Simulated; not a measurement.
System: CsCl-type IrAl, space group Pm-3m, 2 atoms in the cell.

```
Ir Al
1.0
     2.99455    0.00000    0.00000
     0.00000    2.99455    0.00000
     0.00000    0.00000    2.99455
Ir Al
1 1
Direct
  0.50000 0.50000 0.50000
  0.00000 0.00000 0.00000
```

LDA, all-electron LAPW, no spin polarisation, no spin-orbit coupling, 9×9×9 k mesh, Fermi-Dirac smearing of 0.05 eV.

What does the calculation give for the electronic structure? The path is Γ–X–M–Γ–R–X.

A metal: 2 bands cross the Fermi level along this path. Bands cross the Fermi level on X–M, M–Γ, Γ–R and R–X, and not on Γ–X. At X the nearest levels lie 1.45 eV below and 0.28 eV above the Fermi level.

Spin-orbit coupling is left out, which matters for Ir. The cell is at −6 GPa in this functional. The cell comes from a database of computed structures, and whether it is the stable form of this composition wasn't checked. Bands are joined in order of energy, so crossings between the computed points show as kinks or gaps.

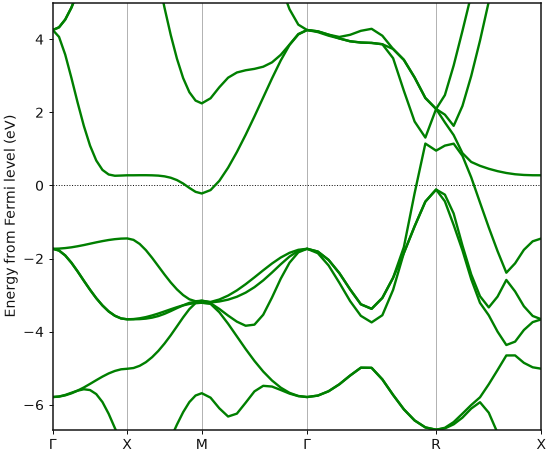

Band structure. Energies are counted from the Fermi level.

Timing: the LDA band structure behind this (2 atoms in its input) took 23 s (wall time) on one thread of Arm Neoverse N1, with a peak memory of 0.29 GiB. Command: `dft run input.yaml --threads 1 --pin off --max-ram 3072MiB --backend cpu --events-out ev --progress --plain --runs-dir out`. The host was shared with other jobs. The program was a development build.
